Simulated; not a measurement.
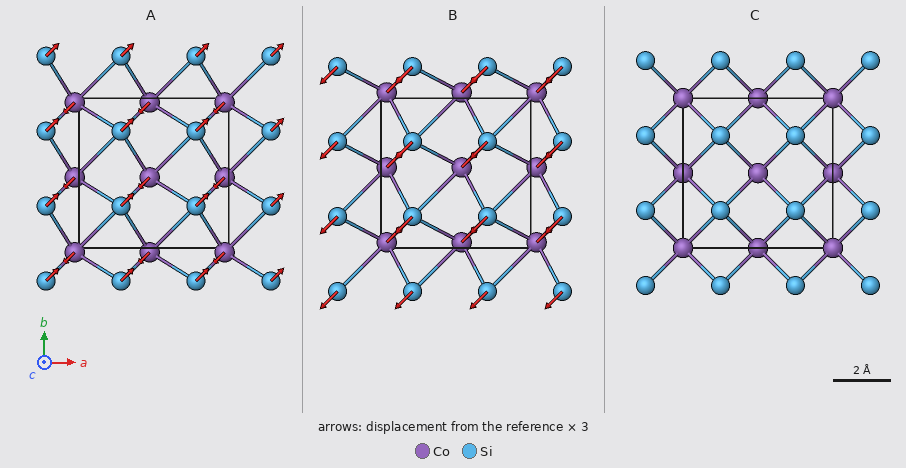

A scan of a crystal of CoSi$_{2}$ (Fm-3m): a normal mode at the zone centre (one arbitrary combination within a set of 3 degenerate modes) is frozen in with the cell fixed, the amplitude being the largest displacement of an atom. A ball-and-stick model of the conventional cell (4 times the calculation's cell), seen along the c axis. Red arrows: displacements from the reference. Lengths and directions refer to the drawn axes.

The calculation used DFT PBEsol, scalar-relativistic, plane waves, PAW. (plane-wave cutoff 420 eV; k-point mesh 16 × 16 × 16; occupations gaussian; smearing width 0.15 eV; no spin polarisation). Energies (free energies at the smearing named) are counted from the relaxed crystal.

Q: Rank the frames from lowest to highest energy.

A: Lowest first: C (the amplitude 0.00 Å, 0.00 eV/cell), A (the amplitude 0.225 Å, 1.37 eV/cell), B (the amplitude −0.30 Å, 2.65 eV/cell). Over the whole scan: the harmonic wavenumber of the mode is 343 cm⁻¹, a stable vibration. Of the computed points the lowest is at the amplitude 0.00 Å, 0.00 eV/cell. The well is symmetric. At the highest point the shortest interatomic distance is 1.85 Å, against 2.30 Å in the reference.

Wall times, where recorded: PBEsol single point (9 runs, 3 atoms), 2.7 to 12 s each on 1 to 2 threads; PBEsol phonon run, 15 s on 2 threads. They ran on Intel Xeon 6975P-C (Granite Rapids). This isn't a like-for-like benchmark. The hosts were shared with other jobs. The program was a development build.
